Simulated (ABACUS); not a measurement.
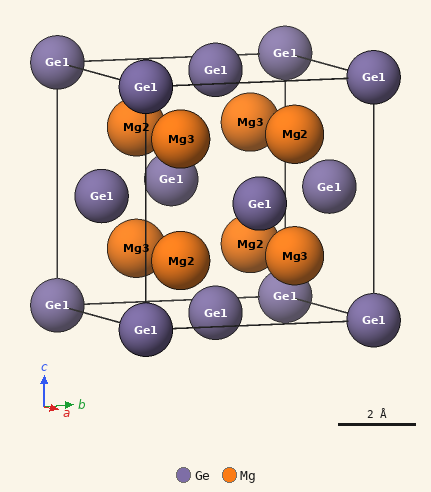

Figure 1. The structure (spheres-only view of the cell 4 times as large as that of the calculation, set on its symmetry axes, seen slightly off an axis; atoms are numbered from 1 in the order of the input).

# Band-structure run of Mg₂Ge (part 1 of 2)

System: Mg₂Ge (Fm-3m, 3 atoms in the cell).
Method: Kohn-Sham DFT of a periodic cell, RPBE, PseudoDojo NC SR 0.5 PBE stringent, no spin polarisation (ABACUS 3.10.1).

The structure derives from an entry of the Crystallography Open Database. It belongs to a series of runs on one base structure; here: bands on the converged density.

**Input file**
```
INPUT_PARAMETERS
suffix              Mg2Ge
calculation         nscf
basis_type          pw
pseudo_dir          ./
symmetry            -1
dft_functional      GGA_X_RPBE+GGA_C_PBE
ecutwfc             124.0
pseudo_rcut         10
nspin               1
nbands              32
ks_solver           dav
smearing_method     fd
smearing_sigma      0.00367493
scf_thr             1e-08
scf_nmax            100
mixing_type         broyden
mixing_beta         0.7
init_chg            file
pw_diag_thr         1e-07
out_band            1
kpar                4
```

**File STRU**
```
ATOMIC_SPECIES
Ge 72.6300 Ge.upf
Mg 24.3050 Mg.upf

LATTICE_CONSTANT
1.8897261246

LATTICE_VECTORS
0.0000000000 3.1890000000 3.1890000000
3.1890000000 0.0000000000 3.1890000000
3.1890000000 3.1890000000 0.0000000000

ATOMIC_POSITIONS
Cartesian

Ge
0.0
1
0.0000000000 0.0000000000 0.0000000000 1 1 1

Mg
0.0
2
4.7835000000 4.7835000000 4.7835000000 1 1 1
1.5945000000 1.5945000000 1.5945000000 1 1 1
```

**File KPT**
```
K_POINTS
12
Line
0.00000000 0.00000000 0.00000000 10 // G
0.50000000 0.00000000 0.50000000 10 // X
0.50000000 0.25000000 0.75000000 10 // W
0.37500000 0.37500000 0.75000000 10 // K
0.00000000 0.00000000 0.00000000 10 // G
0.50000000 0.50000000 0.50000000 10 // L
0.62500000 0.25000000 0.62500000 10 // U
0.50000000 0.25000000 0.75000000 10 // W
0.50000000 0.50000000 0.50000000 10 // L
0.37500000 0.37500000 0.75000000 1 // K
0.62500000 0.25000000 0.62500000 10 // U
0.50000000 0.00000000 0.50000000 1 // X
```

Machine: 4 threads of AMD EPYC (Zen 4), 64 GiB of memory available, shared host.

Launched with:
```bash
OMP_NUM_THREADS=1 mpirun -np 4 abacus > log
```

**The program's output**
```
ABACUS v3.10.1

               Atomic-orbital Based Ab-initio Computation at UStc

 ------------------------------------------------------------------------------------

 READING GENERAL INFORMATION
                           global_out_dir = OUT.Mg2Ge/
                           global_in_card = INPUT
                               pseudo_dir = ./
                              orbital_dir =
                                    DSIZE = 4
                                    GSIZE = 1

 READING UNITCELL INFORMATION
                                    ntype = 2
                  lattice constant (Bohr) = 1.88973
              lattice constant (Angstrom) = 1

 READING ATOM TYPE 1
                               atom label = Ge
                      L=0, number of zeta = 1
                      L=1, number of zeta = 1
                      L=2, number of zeta = 1
             number of atom for this type = 1

 READING ATOM TYPE 2
                               atom label = Mg
                      L=0, number of zeta = 1
                      L=1, number of zeta = 1
                      L=2, number of zeta = 1
             number of atom for this type = 2

                        TOTAL ATOM NUMBER = 3
CARTESIAN COORDINATES ( UNIT =       1.889726124600 Bohr ).
    atom                   x                   y                   z     mag                  vx                  vy                  vz
tauc_Ge1            0.0000000000        0.0000000000        0.0000000000  0.0000        0.0000000000        0.0000000000        0.0000000000
tauc_Mg1            4.7835000000        4.7835000000        4.7835000000  0.0000        0.0000000000        0.0000000000        0.0000000000
tauc_Mg2            1.5945000000        1.5945000000        1.5945000000  0.0000        0.0000000000        0.0000000000        0.0000000000

                          Volume (Bohr^3) = 437.714
                             Volume (A^3) = 64.8624

 Lattice vectors: (Cartesian coordinate: in unit of a_0)
                   +0              +3.189              +3.189
               +3.189                  +0              +3.189
               +3.189              +3.189                  +0
 Reciprocal vectors: (Cartesian coordinate: in unit of 2 pi/a_0)
            -0.156789           +0.156789           +0.156789
            +0.156789           -0.156789           +0.156789
            +0.156789           +0.156789           -0.156789
 The esolver type has been set to : ksdft_pw

                PAO radial cut off (Bohr) = 10

 Read in pseudopotential file is Ge.upf
                     pseudopotential type = NC
          exchange-correlation functional = PBE
                 nonlocal core correction = 1
                        valence electrons = 22
                                     lmax = 2
                           number of zeta = 5
                     number of projectors = 6
                           L of projector = 0
                           L of projector = 0
                           L of projector = 1
                           L of projector = 1
                           L of projector = 2
                           L of projector = 2
 XC functional updated to : GGA_X_RPBE+GGA_C_PBE
          exchange-correlation functional = GGA_X_RPBE+GGA_C_PBE
                PAO radial cut off (Bohr) = 10

 Read in pseudopotential file is Mg.upf
                     pseudopotential type = NC
          exchange-correlation functional = PBE
                 nonlocal core correction = 0
                        valence electrons = 10
                                     lmax = 1
                           number of zeta = 3
                     number of projectors = 4
                           L of projector = 0
                           L of projector = 0
                           L of projector = 1
                           L of projector = 1
 XC functional updated to : GGA_X_RPBE+GGA_C_PBE
          exchange-correlation functional = GGA_X_RPBE+GGA_C_PBE
     initial pseudo atomic orbital number = 23

 SETUP THE ELECTRONS NUMBER
            electron number of element Ge = 22
      total electron number of element Ge = 22
            electron number of element Mg = 10
      total electron number of element Mg = 20
            AUTOSET number of electrons:  = 42
                           occupied bands = 21
                                   NBANDS = 32
                                   NLOCAL = 27

%%%%%%%%%%%%%%%%%%%%%%%%%%%%%%%%%%%%%%%%%%%%%%%%%%%%%%%%%%%%%%%%%%%%%%%%%%%%%%%%%%%%%%%%%%%%%%%%%%%%%%%%%%
 Warning: the number of valence electrons in pseudopotential > 4 for Ge: [Ar] 3d10 4s2 4p2
 Warning: the number of valence electrons in pseudopotential > 2 for Mg: [Ne] 3s2
 Pseudopotentials with additional electrons can yield (more) accurate outcomes, but may be less efficient.
 If you're confident that your chosen pseudopotential is appropriate, you can safely ignore this warning.
%%%%%%%%%%%%%%%%%%%%%%%%%%%%%%%%%%%%%%%%%%%%%%%%%%%%%%%%%%%%%%%%%%%%%%%%%%%%%%%%%%%%%%%%%%%%%%%%%%%%%%%%%%

 SETUP THE PLANE WAVE BASIS
 energy cutoff for charge/potential (unit:Ry) = 496
            fft grid for charge/potential = [ 64, 64, 64 ]
                        fft grid division = [ 1, 1, 1 ]
        big fft grid for charge/potential = [ 64, 64, 64 ]
                                     nbxx = 262144
                                     nrxx = 262144

 SETUP PLANE WAVES FOR CHARGE/POTENTIAL
                    number of plane waves = 81547
                         number of sticks = 2491

 PARALLEL PW FOR CHARGE/POTENTIAL
     PROC   COLUMNS(POT)             PW
        1           2491          81547
 --------------- sum -------------------
        1           2491          81547
                            number of |g| = 610
                                  max |g| = 44.839
                                  min |g| = 0

----------- Double Check Mixing Parameters Begin ------------
mixing_type: broyden
mixing_beta: 0.7
mixing_gg0: 1
mixing_gg0_min: 0.1
mixing_ndim: 8
----------- Double Check Mixing Parameters End ------------

 SETUP K-POINTS
                                    nspin = 1
                                   nkstot = 102
K-POINTS DIRECT COORDINATES
 KPOINTS    DIRECT_X    DIRECT_Y    DIRECT_Z  WEIGHT
       1  0.00000000  0.00000000  0.00000000  1.0000
       2  0.05000000  0.00000000  0.05000000  1.0000
       3  0.10000000  0.00000000  0.10000000  1.0000
       4  0.15000000  0.00000000  0.15000000  1.0000
       5  0.20000000  0.00000000  0.20000000  1.0000
       6  0.25000000  0.00000000  0.25000000  1.0000
       7  0.30000000  0.00000000  0.30000000  1.0000
       8  0.35000000  0.00000000  0.35000000  1.0000
       9  0.40000000  0.00000000  0.40000000  1.0000
      10  0.45000000  0.00000000  0.45000000  1.0000
      11  0.50000000  0.00000000  0.50000000  1.0000
      12  0.50000000  0.02500000  0.52500000  1.0000
      13  0.50000000  0.05000000  0.55000000  1.0000
      14  0.50000000  0.07500000  0.57500000  1.0000
      15  0.50000000  0.10000000  0.60000000  1.0000
      16  0.50000000  0.12500000  0.62500000  1.0000
      17  0.50000000  0.15000000  0.65000000  1.0000
      18  0.50000000  0.17500000  0.67500000  1.0000
      19  0.50000000  0.20000000  0.70000000  1.0000
      20  0.50000000  0.22500000  0.72500000  1.0000
      21  0.50000000  0.25000000  0.75000000  1.0000
      22  0.48750000  0.26250000  0.75000000  1.0000
      23  0.47500000  0.27500000  0.75000000  1.0000
      24  0.46250000  0.28750000  0.75000000  1.0000
      25  0.45000000  0.30000000  0.75000000  1.0000
      26  0.43750000  0.31250000  0.75000000  1.0000
      27  0.42500000  0.32500000  0.75000000  1.0000
      28  0.41250000  0.33750000  0.75000000  1.0000
      29  0.40000000  0.35000000  0.75000000  1.0000
      30  0.38750000  0.36250000  0.75000000  1.0000
[... 72 further k points ...]

           k-point number in this process = 26
       minimum distributed K point number = 25

[... K-POINTS CARTESIAN COORDINATES: 26 rows ...]

[... K-POINTS DIRECT COORDINATES: 26 rows ...]

 SETUP PLANE WAVES FOR WAVE FUNCTIONS
     energy cutoff for wavefunc (unit:Ry) = 124
              fft grid for wave functions = [ 64, 64, 64 ]
                    number of plane waves = 11935
                         number of sticks = 685

 PARALLEL PW FOR WAVE FUNCTIONS
     PROC   COLUMNS(POT)             PW
        1            685          11935
 --------------- sum -------------------
        1            685          11935

 SETUP NONLOCAL PSEUDOPOTENTIALS IN PLANE WAVE BASIS
 Ge non-local projectors:
 projector 1 L=0
 projector 2 L=0
 projector 3 L=1
 projector 4 L=1
 projector 5 L=2
 projector 6 L=2
 Mg non-local projectors:
 projector 1 L=0
 projector 2 L=0
 projector 3 L=1
 projector 4 L=1
      TOTAL NUMBER OF NONLOCAL PROJECTORS = 34

 Init Non-Local PseudoPotential table :
 Init Non-Local-Pseudopotential done.

                                     npwx = 10253

 Make real space PAO into reciprocal space.
       max mesh points in Pseudopotential = 1001
     dq(describe PAO in reciprocal space) = 0.01
                                    max q = 1341

 number of pseudo atomic orbitals for Ge is 5
WARNING: norm of atomic wavefunction # 5 of atomic type Ge is 0.999795, renormalized

 number of pseudo atomic orbitals for Mg is 3
WARNING: norm of atomic wavefunction # 3 of atomic type Mg is 0.9998, renormalized

 -------------------------------------------
 NONSELF-CONSISTENT
 -------------------------------------------
                                 init_chg = file
 try to read charge from file
 Read in the charge density: OUT.Mg2Ge//Mg2Ge-CHARGE-DENSITY.restart

 PW ALGORITHM --------------- ION=   1  ELEC=   1--------------------------------
```
